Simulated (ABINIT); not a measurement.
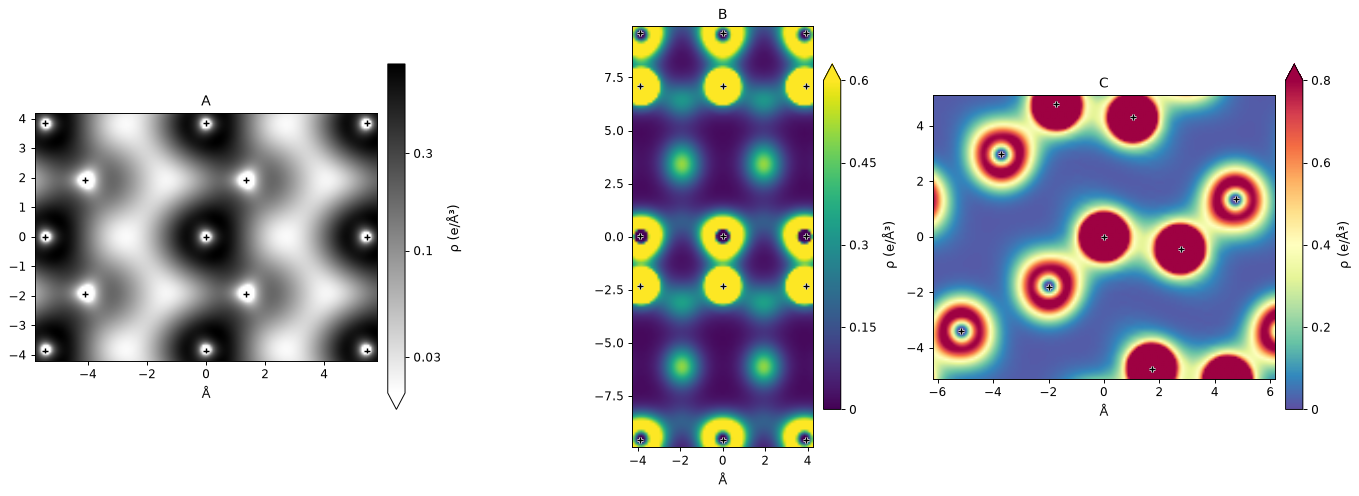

The valence electron density of 3 systems, each on a plane through atoms (crosses mark nuclei in the plane).

Method: Kohn-Sham DFT of a periodic cell, PBEsol, JTH PAW PBE v2.0 in ABINIT 10.8.3.

System 1: AlP, the (101) plane of the conventional cell. Space group F-43m.

```cif
data_structure
_symmetry_space_group_name_H-M 'P 1'
_symmetry_Int_Tables_number 1
_cell_length_a 5.4510
_cell_length_b 5.4510
_cell_length_c 5.4510
_cell_angle_alpha 90.000
_cell_angle_beta 90.000
_cell_angle_gamma 90.000
_cell_volume 161.97
loop_
_atom_site_label
_atom_site_type_symbol
_atom_site_fract_x
_atom_site_fract_y
_atom_site_fract_z
_atom_site_occupancy
P1 P 0.75000 0.75000 0.25000 1
P2 P 0.25000 0.75000 0.75000 1
P3 P 0.25000 0.25000 0.25000 1
P4 P 0.75000 0.25000 0.75000 1
Al1 Al 0.50000 0.50000 0.00000 1
Al2 Al 0.00000 0.50000 0.50000 1
Al3 Al 0.00000 0.00000 0.00000 1
Al4 Al 0.50000 0.00000 0.50000 1
```

System 2: Zn₂SeS, the (100) plane of the conventional cell. Space group R3m; a structure from a database of computed crystals, not necessarily the ambient phase.

System 3: InSe, the (010) plane of the conventional cell. Space group C2/m; a structure from a database of computed crystals, not necessarily the ambient phase.

```cif
data_structure
_symmetry_space_group_name_H-M 'P 1'
_symmetry_Int_Tables_number 1
_cell_length_a 11.6528
_cell_length_b 4.1093
_cell_length_c 5.0730
_cell_angle_alpha 90.000
_cell_angle_beta 109.858
_cell_angle_gamma 90.000
_cell_volume 228.47
loop_
_atom_site_label
_atom_site_type_symbol
_atom_site_fract_x
_atom_site_fract_y
_atom_site_fract_z
_atom_site_occupancy
In1 In 0.38820 0.50000 0.04684 1
In2 In 0.88820 0.00000 0.04684 1
In3 In 0.11180 0.00000 0.95316 1
In4 In 0.61180 0.50000 0.95316 1
Se1 Se 0.16093 0.50000 0.66896 1
Se2 Se 0.66093 0.00000 0.66896 1
Se3 Se 0.33907 0.00000 0.33104 1
Se4 Se 0.83907 0.50000 0.33104 1
```

Which map belongs to which system?

Answer. Panel A is system 1, AlP: the plane holds P and Al. Al–P (2.36 Å): ρ is about 0.52 e/Å³ halfway. Panel B is system 2, Zn₂SeS: the plane holds Se, Zn and S. Zn–S (2.33 Å): ρ is about 0.54 e/Å³ halfway, with its minimum of 0.47 e/Å³ about 1.0 Å from Zn. Panel C is system 3, InSe: the plane holds In and Se. In–Se (2.69 Å): ρ is about 0.38 e/Å³ halfway.

Wall times: PBEsol single point (4 atoms), 3.3 min on 4 MPI ranks; PBEsol band structure (2 runs, 2 to 4 atoms), 32 s to 11 min each on one thread. They ran on various Arm Neoverse processors. Launch command of the longest: `abinit run.abi > log 2>&1`. The times give a sense of scale, and aren't a controlled comparison. The hosts were shared with other jobs, which can slow a run.
